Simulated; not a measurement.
Single-point calculation, with input and output: BN

The run: single-point calculation of BN (P-6m2, 4 atoms in the cell). Method and program: DFT, PBE, dispersion d3bj, plane waves, PAW.

The structure derives from an entry of the Crystallography Open Database.

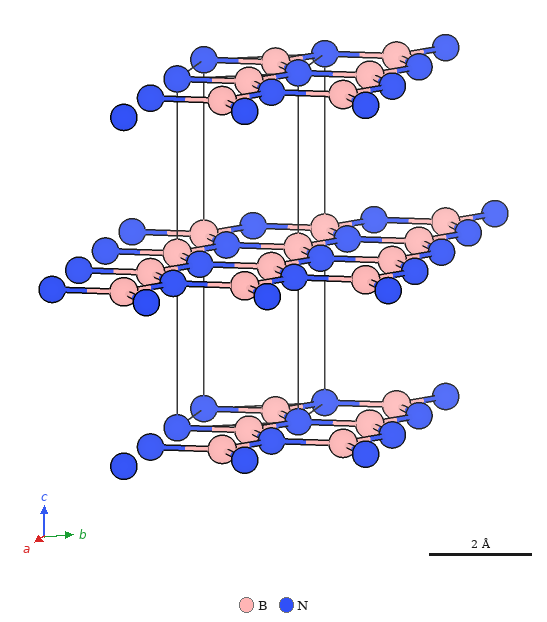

Fig. 1: The input geometry (ball-and-stick view of the cell of the calculation, repeated 3 × 2 × 1, seen slightly off an axis; bonded neighbours outside the cell are drawn too).

## The input
```yaml
crystal:
  lattice:
    - [2.5093946964, 0.0, 0.0]
    - [-1.2546973482, 2.1731995552, 0.0]
    - [0.0, 0.0, 6.9749763019]
  atoms:
    - { symbol: B, position: [0.0, 0.0, 0.5] }
    - { symbol: B, position: [0.3333333333, 0.6666666667, 0.0] }
    - { symbol: "N", position: [0.0, 0.0, 0.0] }
    - { symbol: "N", position: [0.6666666667, 0.3333333333, 0.5] }
basis:
  ecutwfc: 420
kpoints:
  mp_grid: { grid: [12, 12, 4] }
hamiltonian:
  xc: pbe
  dispersion: d3bj
scf:
  occupations: { method: gaussian, width: 0.02 }
  max_iter: 50
output:
  forces: true
  eigenvalues: true
  stress: true
magnetization:
  spin_polarized: "yes please"
```

Machine: 1 thread of Arm Neoverse V1, 24 GiB of memory available, shared host.

Launch command:
```bash
dft run input.yaml --threads 1 --pin off --max-ram 2560MiB --backend cpu --events-out ev --progress --plain --runs-dir out
```

## Output
```
Error: YAML parse error: error: line 26 column 19: invalid boolean (strict mode expects true/false)
  --> <input>:26:19
   |
24 |   stress: true
25 | magnetization:
26 |   spin_polarized: "yes please"
   |                   ^ invalid boolean (strict mode expects true/false)
```

## Outcome

| quantity | value |
| --- | --- |
| outcome | refused by the program |
| space group (tolerance 0.01 Å) | P-6m2 (187) |

## Diagnosis

A setting was made wrong on purpose: a value of the wrong type (`magnetization.spin_polarized`). The program refused the input: “YAML parse error: error: line 26 column 19: invalid boolean (strict mode expects true/false) --> <input>:26:19 | 24 | stress: true 25 | magnetization: 26 | spin_polarized: "yes please" | ^ invalid boolean (strict mode expects true/false)”

Time and hardware: the run behind this (4 atoms in its input) lasted 0.01 s of wall time on one thread of Arm Neoverse V1. The machine was shared, and the program was a development build.
